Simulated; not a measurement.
## GeSi₈C₈: nudged elastic band (part 2 of 2)

GeSi₈C₈ (defect cell, 17 atoms in the cell); DFT PBE, scalar-relativistic, plane waves, PAW, PAW set soft_1, no spin polarisation; cutoff 420 eV, 2×3×3 k-mesh, Gaussian smearing of 0.02 eV. The structure derives from an entry of the Crystallography Open Database. It belongs to a series of runs on one base structure; here: band between the two ends.

Geometry of the input (Å; fractional positions):
```
-3.0760  -5.3278  0.0000
4.6140  -2.6639  0.0000
0.0000  0.0000  5.0480
Si 0.4854  0.3553  -0.0268
Si 0.4725  0.6994  0.4826
C  0.4471  0.3991  0.3219
C  0.5045  0.6862  0.8535
Si 0.2539  0.8500  -0.0163
Si 0.2673  0.1828  0.4848
C  0.2427  0.8753  0.3468
C  0.2518  0.1753  0.8469
Si 0.0233  0.3536  -0.0220
Si 0.0239  0.6937  0.4906
C  0.0604  0.3862  0.3388
C  0.0101  0.6820  0.8562
Si 0.7632  0.8209  0.0160
Si 0.6652  0.0473  0.6180
C  0.7539  0.7803  0.3754
C  0.7589  0.1713  0.9457
Ge 0.7577  0.3470  0.3541
```

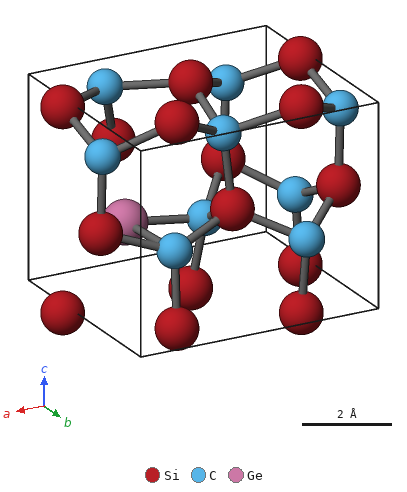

**Figure 1.** The starting structure (ball-and-stick view of the cell of the calculation, seen at an oblique angle).

```
Free energy (F): -11378.921699 eV
Harris-Foulkes:  -11378.921699 eV  (|F-HF|=2.95e-9)
Internal energy: -11378.920445 eV  (E = F + TS)
E sigma→0 (E₀):  -11378.921072 eV
Entropy (-TS):   -0.001254 eV (-0.074 meV/atom)
Fermi energy:    13.816331 eV
--- Per-component energies (eV) ---
  E_band       = 209.588630
  E_kinetic    = 1192.909521
  E_local      = -3340.134741  (includes V_loc(G=0)·N_el)
  E_nonlocal   = 583.921451
  E_hartree    = 1542.243142
  E_xc         = -930.357775
  E_vxc        = -952.131492  (∫ρ·V_xc dr)
  E_paw        = -6902.924331  (= ΣΔE_a)
  E_vpaw       = -359.461129  (= ΣTr[D̂ρ^β])
  E_aug_tail   = 0.000429  (compensation charges beyond the density's cutoff)
  E_ewald      = -3524.578142
  E_smearing   = -0.001254  (= −TS)
  E_closure    = -0.000000  (closes the sum)
  Σ components = -11378.921699   (vs F -11378.921699, Δ=0.00e0)
--- Forces (eV/Å), atoms counted from 1 ---
  atom   1  Si    -0.00150664    -0.00471986    -0.00154039
  atom   2  Si    -0.00406608    -0.00367417     0.00213617
  atom   3  C      0.00219456    -0.00103801    -0.00047473
[...]
  atom   4  C     -0.00105525     0.00507719    -0.00292067
  atom   5  Si     0.00010161     0.00016778    -0.00082776
  atom   6  Si    -0.00034578     0.00119159     0.00128185
  atom   7  C     -0.00219150     0.00058881     0.00032399
  atom   8  C      0.00204887    -0.00040155    -0.00208287
  atom   9  Si    -0.00297493     0.00387541     0.00210018
  atom  10  Si     0.00352894     0.00473713     0.00070265
  atom  11  C      0.00510013    -0.00273721     0.00048255
  atom  12  C      0.00348695    -0.00059386    -0.00354792
  atom  13  Si    -0.00219053    -0.00637016     0.00057495
  atom  14  Si     0.00252489     0.00040470    -0.00049117
  atom  15  C     -0.00232926     0.00306384     0.00254983
  atom  16  C      0.00306743     0.00431979    -0.00272600
  atom  17  Ge    -0.00538440    -0.00389541     0.00447395
  max |Σ_I F_I| component: 1.46e-5 eV/Å
--- Band table (eV; the first three rows and the last of 10) ---
  k-point 0: bands = ["-12.9377", "-12.9218", "-12.8878", "-12.8847", "-12.8318", "-5.4341", "-2.4578", "-2.0975", "-1.8139", "-1.3726", "-0.4594", "-0.0274", "0.5844", "1.3302", "2.6491", "3.1686", "3.5537", "3.9101", "4.2186", "4.3172", "4.8798", "5.0979", "5.4543", "5.9147", "6.0857", "7.1120", "7.2583", "7.4431", "7.6275", "7.8927", "8.1774", "9.3887", "9.6128", "9.7416", "10.5215", "10.7045", "10.9433", "11.3407", "13.1616", "13.6201", "14.5381", "14.8254", "16.0138", "16.0353", "16.3096", "16.7398", "17.1607", "17.4788", "17.7636", "18.0445", "18.1910", "18.2167", "18.5995", "18.8818", "19.1311", "19.3731"]
  k-point 1: bands = ["-12.9381", "-12.9218", "-12.8882", "-12.8848", "-12.8313", "-4.9445", "-3.2504", "-1.7999", "-1.6343", "-1.2604", "-0.7369", "-0.4003", "-0.1942", "1.5477", "2.5596", "2.9764", "3.2301", "3.5576", "4.2758", "4.3842", "5.0406", "5.3808", "6.0902", "6.5901", "6.9340", "7.3765", "7.4061", "7.8888", "8.1247", "8.5263", "8.8041", "9.0001", "9.2552", "9.7372", "9.9280", "10.3582", "10.6161", "12.0298", "13.3363", "14.2371", "14.7671", "15.1110", "15.2881", "15.5553", "15.9035", "16.2233", "16.5025", "16.8220", "16.9691", "17.2951", "17.5784", "17.8657", "17.9624", "18.3212", "18.6142", "18.6337"]
  k-point 2: bands = ["-12.9377", "-12.9217", "-12.8877", "-12.8847", "-12.8316", "-4.9929", "-3.4272", "-2.0249", "-1.8166", "-1.1090", "-0.5965", "-0.0246", "0.2671", "1.5703", "2.6426", "2.9604", "3.1393", "4.0311", "4.2892", "4.5907", "4.9228", "4.9972", "6.0915", "6.5462", "6.8777", "6.9370", "7.2865", "7.6433", "7.8086", "8.6713", "8.8037", "8.9286", "9.2482", "9.3372", "9.9256", "10.1915", "10.7844", "11.9810", "13.3509", "13.8163", "14.0513", "14.3783", "15.0177", "15.3063", "16.2363", "16.5861", "16.7361", "17.1511", "17.2891", "17.6386", "17.7087", "18.0941", "18.1488", "18.4876", "18.9467", "19.3981"]
  k-point 9: bands = ["-12.9382", "-12.9218", "-12.8881", "-12.8848", "-12.8311", "-4.1288", "-3.1932", "-2.5535", "-1.9620", "-1.7819", "-1.5712", "-0.7260", "-0.6554", "2.9776", "3.2485", "3.7395", "4.0888", "4.4611", "4.5787", "5.2251", "5.7189", "5.9056", "6.1123", "6.3554", "6.4487", "6.7429", "6.9203", "7.3234", "7.5121", "7.9887", "8.4449", "8.9244", "9.0701", "9.1352", "9.2460", "9.4408", "9.6355", "12.8003", "14.0655", "14.2424", "14.5366", "14.9115", "15.2449", "15.5648", "15.6989", "16.0345", "16.6464", "16.8289", "17.1139", "17.6409", "17.9059", "17.9651", "18.6159", "18.7489", "19.0437", "19.2254"]
this run last wrote the band of iteration 17 to [file]
--- NEB band (8 images, 17 band iterations, 687 SCF iterations) ---
  forward barrier  = 2.027613 eV
  backward barrier = 2.027615 eV
  lagrangian_above_aufbau_ev (what the smearing adds, to first order; not taken off the barriers): saddle image -0.001254 eV, end points -0.001254 and -0.001254 eV
  climbing image's point = of an order that was not read
  energies are F+E_penalty+E_count in eV, relative to image 0
  image     s (Å)  Δ vs image 0  max|band force component| (eV/Å)
      0    0.0000      0.000000                                 —
      1    0.6695      0.628468                          2.174e-3
      2    1.3391      0.753582                          5.205e-3
      3    2.0087      1.168100                          2.734e-3
  *   4    2.6785      2.027613                          8.553e-3
      5    3.5360      0.943857                          3.144e-2
      6    4.3935      0.503819                          9.131e-3
      7    5.2512     -0.000002                                 —
  climbing-image geometry (image 4):
  cell:  # Å, volume = 165.4560 Å³
    - [-3.076, -5.327788, 0.0]
    - [4.614, -2.663894, 0.0]
    - [0.0, 0.0, 5.048]
  atoms:
    - { symbol: Si, position: [0.47470608273835846, 0.3330347273523509, 0.010557453525600233] }
    - { symbol: Si, position: [0.4916190694904543, 0.6889985786817666, 0.48293493706125706] }
    - { symbol: C, position: [0.48730795782354636, 0.3418325856325675, 0.36917342171162926] }
    - { symbol: C, position: [0.4975182517483403, 0.6716315879982477, 0.8672823701760102] }
    - { symbol: Si, position: [0.2542346532837563, 0.8403515786289608, -0.01003813172845809] }
    - { symbol: Si, position: [0.24938782110667543, 0.17422811784228107, 0.4977572153074315] }
    - { symbol: C, position: [0.25807134317104724, 0.8569481190603162, 0.35143324966272244] }
    - { symbol: C, position: [0.24646153089086767, 0.16346891068346361, 0.8622394655091159] }
    - { symbol: Si, position: [0.024638006792040756, 0.33283883223782346, 0.022521361818749277] }
    - { symbol: Si, position: [0.03085224022378713, 0.6789207538872226, 0.46035867754644055] }
    - { symbol: C, position: [0.000276653675638866, 0.33173940571325844, 0.3782685450752752] }
    - { symbol: C, position: [0.00961428662634134, 0.6758743104372567, 0.8615630318176151] }
    - { symbol: Si, position: [0.752191462453335, 0.8451465965989564, -0.0030766068998455834] }
    - { symbol: Si, position: [0.7044354783368425, 0.1127330682372254, 0.4869928840023329] }
    - { symbol: C, position: [0.7634624220519833, 0.8128952348810414, 0.35038409570223555] }
    - { symbol: C, position: [0.7381075064644651, 0.16600731535234162, 0.8767892249609781] }
    - { symbol: Ge, position: [0.768836147408233, 0.47855082106063307, 0.6893922247509088] }
```

## The last band as extended XYZ (Å, eV, eV/Å)
```
17
Lattice="-3.0760 -5.3278 0.0000 4.6140 -2.6639 0.0000 0.0000 0.0000 5.0480" Properties=species:S:1:pos:R:3:forces:R:3 image=0 energy=-11380.94931
Si    0.1463   -3.5323   -0.1355   -0.0019   0.0005   0.0034
Si    1.7737   -4.3804    2.4364    0.0013  -0.0022   0.0057
C     0.4660   -3.4451    1.6251    0.0026  -0.0066  -0.0078
C     1.6144   -4.5158    4.3083   -0.0003  -0.0006   0.0012
Si    3.1412   -3.6170   -0.0824   -0.0028  -0.0009  -0.0013
Si    0.0213   -1.9110    2.4472   -0.0029  -0.0003   0.0022
C     3.2920   -3.6249    1.7507    0.0026   0.0027   0.0000
C     0.0343   -1.8083    4.2751   -0.0022   0.0016  -0.0025
Si    1.5599   -1.0663   -0.1109    0.0002  -0.0028   0.0039
Si    3.1273   -1.9753    2.4765   -0.0053  -0.0031   0.0020
C     1.5962   -1.3506    1.7104    0.0048   0.0067  -0.0042
C     3.1156   -1.8708    4.3222   -0.0015   0.0023   0.0018
Si    1.4400   -6.2527    0.0808    0.0061  -0.0029   0.0022
Si   -1.8277   -3.6699    3.1196   -0.0021   0.0043  -0.0126
C     1.2812   -6.0950    1.8951   -0.0013   0.0009  -0.0012
C    -1.5439   -4.4993    4.7741    0.0004  -0.0020   0.0084
Ge   -0.7294   -4.9611    1.7876    0.0024   0.0023  -0.0013
17
Lattice="-3.0760 -5.3278 0.0000 4.6140 -2.6639 0.0000 0.0000 0.0000 5.0480" Properties=species:S:1:pos:R:3:forces:R:3 image=1 energy=-11380.32084
Si    0.0824   -3.5385   -0.0746    0.0413   0.0049  -0.0652
Si    1.7050   -4.3348    2.4566    0.1741  -0.0011  -0.0482
C     0.2826   -3.5251    1.7053    0.3551   0.0128  -0.1459
C     1.5905   -4.4764    4.3374    0.0252  -0.0617  -0.0577
Si    3.1479   -3.6038   -0.0945   -0.0059   0.0153  -0.0144
Si    0.0472   -1.8939    2.4530   -0.0422  -0.1012  -0.0272
C     3.2686   -3.6658    1.7390    0.0917   0.0470  -0.0130
C     0.0561   -1.7970    4.2915   -0.0186   0.0129  -0.0426
Si    1.5827   -0.9898   -0.0991   -0.0257   0.0134  -0.0442
Si    3.1679   -2.0366    2.4576   -0.0785   0.0259   0.0702
C     1.6163   -1.3506    1.6873   -0.0204  -0.1138  -0.0485
C     3.1273   -1.8538    4.3116   -0.0224   0.0289   0.0241
Si    1.4788   -6.2427    0.0384   -0.0495  -0.0079   0.1423
Si   -1.8246   -3.5528    3.0084   -0.1540  -0.1915   0.3540
C     1.3440   -6.1461    1.8593   -0.1387   0.1186   0.1693
C    -1.5521   -4.4336    4.6584   -0.0777   0.0283   0.3232
Ge   -0.6208   -5.1476    2.3087   -0.0539   0.1693  -0.5760
17
Lattice="-3.0760 -5.3278 0.0000 4.6140 -2.6639 0.0000 0.0000 0.0000 5.0480" Properties=species:S:1:pos:R:3:forces:R:3 image=2 energy=-11380.19573
Si    0.0539   -3.5431   -0.0096    0.0030   0.0166   0.0066
Si    1.5876   -4.3344    2.5100    0.0214  -0.0324  -0.0089
C     0.0441   -3.5340    1.8253    0.0105   0.0011   0.0043
C     1.5732   -4.4362    4.3972   -0.0016   0.0079  -0.0053
Si    3.1511   -3.6151   -0.0637   -0.0094   0.0078  -0.0068
Si    0.0747   -1.8272    2.4939   -0.0028   0.0053   0.0026
C     3.2062   -3.6975    1.7689   -0.0040  -0.0015  -0.0091
C     0.0680   -1.8064    4.3414   -0.0086   0.0124   0.0027
Si    1.5991   -0.9994   -0.0486   -0.0200   0.0099   0.0272
Si    3.2203   -2.0553    2.4328   -0.0278  -0.0014  -0.0292
C     1.6298   -1.2756    1.7413   -0.0064   0.0582   0.0311
C     3.1421   -1.8738    4.3161   -0.0128   0.0107  -0.0079
Si    1.5122   -6.2385   -0.0367    0.0033   0.0032  -0.0171
Si   -1.7204   -3.4251    2.7933    0.0067  -0.0657  -0.0635
C     1.4360   -6.2263    1.7672   -0.0117  -0.0179  -0.0195
C    -1.5009   -4.4534    4.4627    0.0006   0.0121  -0.0085
Ge   -0.5855   -5.2609    2.7164    0.0595  -0.0264   0.1014
17
Lattice="-3.0760 -5.3278 0.0000 4.6140 -2.6639 0.0000 0.0000 0.0000 5.0480" Properties=species:S:1:pos:R:3:forces:R:3 image=3 energy=-11379.78121
Si    0.0631   -3.4830    0.0347   -0.0330  -0.1574   0.0049
Si    1.6642   -4.4466    2.5003   -0.0093   0.0166   0.1963
C     0.0831   -3.5293    1.8636    0.0121  -0.0537   0.0488
C     1.5698   -4.4086    4.4009    0.0014   0.0703   0.1010
Si    3.1170   -3.5910   -0.0655    0.0483   0.0055   0.0141
Si    0.0632   -1.8143    2.5224    0.0587  -0.0502   0.0737
C     3.1899   -3.7064    1.7569    0.0670  -0.1155   0.0094
C     0.0352   -1.7643    4.3735    0.0890  -0.0385   0.0969
Si    1.5245   -0.9636    0.0695    0.1491   0.1258  -0.0537
Si    3.1180   -2.0645    2.3492    0.1867  -0.2116   0.1077
C     1.5985   -1.0757    1.8676    0.1587  -0.4431  -0.0469
C     3.0931   -1.8374    4.3096    0.0085   0.0314  -0.0411
Si    1.5287   -6.2264   -0.0751   -0.1337   0.0738  -0.0899
Si   -1.6910   -3.6650    2.5865   -0.1013   0.8944   0.3443
C     1.3916   -6.2911    1.7133   -0.0268  -0.1364  -0.0758
C    -1.4981   -4.4103    4.4546    0.0140  -0.0853   0.1159
Ge   -0.3679   -5.3380    3.1096   -0.4894   0.0739  -0.8053
17
Lattice="-3.0760 -5.3278 0.0000 4.6140 -2.6639 0.0000 0.0000 0.0000 5.0480" Properties=species:S:1:pos:R:3:forces:R:3 image=4 energy=-11378.92170
Si    0.0764   -3.4163    0.0533   -0.0015  -0.0047  -0.0015
Si    1.6668   -4.4547    2.4379   -0.0041  -0.0037   0.0021
C     0.0783   -3.5069    1.8636    0.0022  -0.0010  -0.0005
C     1.5685   -4.4398    4.3780   -0.0011   0.0051  -0.0029
Si    3.0954   -3.5931   -0.0507    0.0001   0.0002  -0.0008
Si    0.0368   -1.7928    2.5127   -0.0003   0.0012   0.0013
C     3.1601   -3.6578    1.7740   -0.0022   0.0006   0.0003
C    -0.0039   -1.7486    4.3526    0.0020  -0.0004  -0.0021
Si    1.4599   -1.0179    0.1137   -0.0030   0.0039   0.0021
Si    3.0376   -1.9729    2.3239    0.0035   0.0047   0.0007
C     1.5298   -0.8852    1.9095    0.0051  -0.0027   0.0005
C     3.0889   -1.8517    4.3492    0.0035  -0.0006  -0.0035
Si    1.5858   -6.2589   -0.0155   -0.0022  -0.0064   0.0006
Si   -1.6467   -4.0534    2.4583    0.0025   0.0004  -0.0005
C     1.4023   -6.2330    1.7687   -0.0023   0.0031   0.0026
C    -1.5045   -4.3747    4.4260    0.0031   0.0043  -0.0027
Ge   -0.1569   -5.3710    3.4801   -0.0054  -0.0039   0.0045
17
Lattice="-3.0760 -5.3278 0.0000 4.6140 -2.6639 0.0000 0.0000 0.0000 5.0480" Properties=species:S:1:pos:R:3:forces:R:3 image=5 energy=-11380.00546
Si    0.0855   -3.3614    0.0134    0.0370   0.1035  -0.1306
Si    1.5671   -4.4015    2.4266   -0.2090   0.0979  -0.0572
C     0.0384   -3.4898    1.8196   -0.0838   0.0408  -0.1257
C     1.5253   -4.3490    4.3503   -0.0981   0.1752  -0.1020
Si    3.0724   -3.6067   -0.0348   -0.0136  -0.0091  -0.0084
Si    0.0267   -1.7700    2.4921   -0.0261   0.0550  -0.0834
C     3.1159   -3.6311    1.7974   -0.0994   0.0462   0.0210
C    -0.0366   -1.7462    4.3159   -0.0695   0.0007  -0.1264
Si    1.1279   -0.6943    0.1725   -0.6587   0.6348   0.0574
Si    3.0972   -1.9110    2.3739    0.1275   0.1396   0.0501
C     1.5516   -0.8986    1.9102    0.0372  -0.0281  -0.0304
C     3.1613   -1.9368    4.2978    0.1312  -0.1624  -0.1499
Si    1.6168   -6.6277    0.1297    0.0804  -0.7375   0.2433
Si   -1.5394   -4.3364    2.4119    0.2152  -0.5702  -0.1257
C     1.5194   -6.1943    1.8618    0.2311   0.0781   0.1482
C    -1.4382   -4.2357    4.3262    0.1268   0.2960  -0.2649
Ge   -0.0248   -5.4513    3.8346    0.2719  -0.1606   0.6845
17
Lattice="-3.0760 -5.3278 0.0000 4.6140 -2.6639 0.0000 0.0000 0.0000 5.0480" Properties=species:S:1:pos:R:3:forces:R:3 image=6 energy=-11380.44549
Si   -0.0064   -3.3165   -0.0147   -0.1040   0.0504  -0.0649
Si    1.5596   -4.3390    2.3812   -0.0100   0.0728  -0.0737
C     0.0003   -3.4961    1.7975   -0.0457  -0.0036  -0.0451
C     1.5372   -4.0014    4.2470    0.0108   0.3921  -0.1389
Si    3.0697   -3.5390   -0.0126    0.0025   0.0799  -0.0046
Si   -0.0056   -1.7670    2.4752   -0.0377   0.0022  -0.0361
C     3.1079   -3.5831    1.8005   -0.0069   0.0515  -0.0162
C    -0.1213   -1.6878    4.3013   -0.0968   0.0653  -0.0438
Si    1.2952   -0.8584    0.0526    0.1909  -0.1823  -0.1682
Si    3.0222   -1.8633    2.4461   -0.0871   0.0556   0.0626
C     1.5253   -0.9076    1.8712   -0.0285  -0.0082  -0.0661
C     2.7973   -1.9040    4.3293   -0.4154   0.0438   0.0079
Si    1.6025   -6.8288    0.2853   -0.0101  -0.2270   0.1518
Si   -1.4650   -4.4494    2.4962    0.0923  -0.1297   0.0780
C     1.5606   -6.2307    2.0042    0.0458  -0.0364   0.1418
C    -1.3993   -4.4189    4.3648    0.0411  -0.2047   0.0188
Ge    0.3776   -5.4640    4.0375    0.4587  -0.0216   0.1968
17
Lattice="-3.0760 -5.3278 0.0000 4.6140 -2.6639 0.0000 0.0000 0.0000 5.0480" Properties=species:S:1:pos:R:3:forces:R:3 image=7 energy=-11380.94931
Si   -0.0478   -3.3547   -0.0458    0.0000   0.0039   0.0017
Si    1.5190   -4.2629    2.4146   -0.0013  -0.0041   0.0043
C    -0.0368   -3.4589    1.8000    0.0000   0.0012  -0.0029
C     1.4828   -3.9801    4.2360    0.0046   0.0023  -0.0011
Si    3.0580   -3.4183   -0.0755   -0.0070  -0.0098  -0.0011
Si   -0.0624   -1.7127    2.4431    0.0053   0.0024  -0.0023
C     3.0446   -3.5214    1.7523    0.0012   0.0020   0.0019
C    -0.2134   -1.7055    4.2760    0.0020   0.0062   0.0020
Si    1.3046   -0.9490   -0.0861    0.0006  -0.0057  -0.0018
Si    2.9322   -1.7974    2.3897    0.0004   0.0010  -0.0023
C     1.4644   -0.8135    1.7856   -0.0036  -0.0018   0.0039
C     2.6116   -1.8849    4.1499    0.0025   0.0090  -0.0015
Si    1.8303   -6.9877    0.5964    0.0054   0.0037  -0.0019
Si   -1.4378   -4.4041    2.6064   -0.0016  -0.0013  -0.0073
C     1.5462   -6.1578    2.2513    0.0015  -0.0024   0.0005
C    -1.2779   -4.5623    4.4202   -0.0067  -0.0048   0.0060
Ge    0.7318   -5.6971    4.3121   -0.0034  -0.0018   0.0020
```

## Key numbers

- outcome: converged
- highest image above the start: 2.028 eV
- highest image above the end: 2.028 eV
- electrons treated: 78
- hardware: 1 thread of Arm Neoverse V1, 24 GiB of memory available, shared host
- wall time: 19 min
- peak memory: 0.66 GiB

The k-point mesh may be coarse for a cell of this size, so the results may not be converged. The order of the saddle point was not checked.
